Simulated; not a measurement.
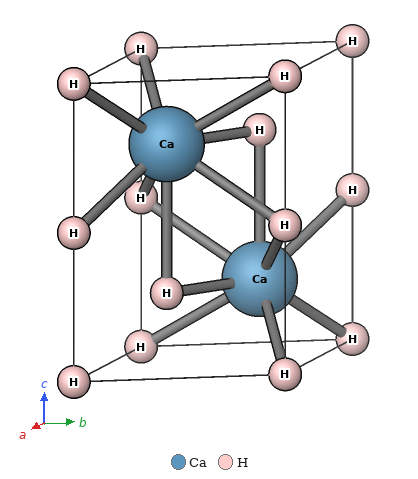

Ball-and-stick drawing of the structure, looking slightly off an axis. The unit cell is outlined; an atom on or near a face, edge or corner is repeated at each equivalent position. Cell: a = 3.81 Å, b = 3.81 Å, c = 5.34 Å, α = 90.00°, β = 90.00°, γ = 119.97°.

The cell started as a structure listed in the Materials Project. Earlier steps of the study may have refined or changed the cell and positions. It went into a calculation with the program.

Notes on the structure:

Answer. Its composition is CaH$_{2}$. Within 0.01 Å the space group is P6_3/mmc (No. 194), primitive hexagonal: Ni₂In type. Atoms per cell: 6 (2 Ca, 4 H). Ca is linked to eleven H at about 2.2 to 2.7 Å. The bonds build a three-dimensional framework.

Theory: DFT LDA, scalar-relativistic, plane waves, PAW. Numerical settings: an energy cutoff of 420 eV, k-points about 0.24 Å⁻¹ apart, Gaussian smearing of 0.02 eV, no spin polarisation.

What is the band gap, if any?

Answer. A semiconductor at this level, with a gap of 0.26 eV, indirect.

What charge does Bader's analysis assign to each element?

Answer. Ca +1.35 e; H -0.69 to -0.66 e.

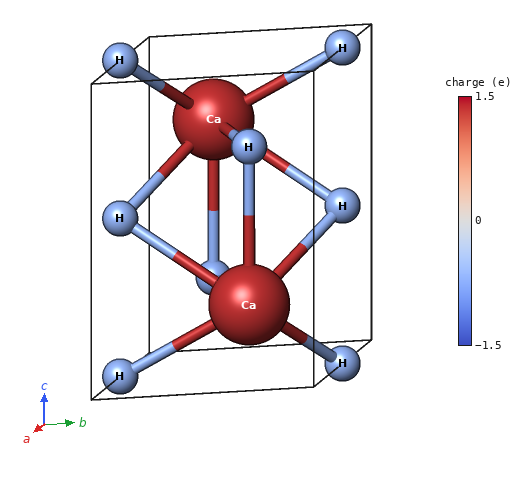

The atoms coloured by those charges. The run's cell of 6 atoms is drawn in a reduced setting, so axes and origin can differ from the first picture.

Are forces and stress small enough to call this relaxed?

Answer. No. All forces vanish to within 0.01 eV/Å. The pressure is -4.2 GPa, so the cell would contract.

Run time: the LDA single point behind this (6 atoms in its input) took 36 s of wall time on one thread (processor not recorded). The program was a development build.
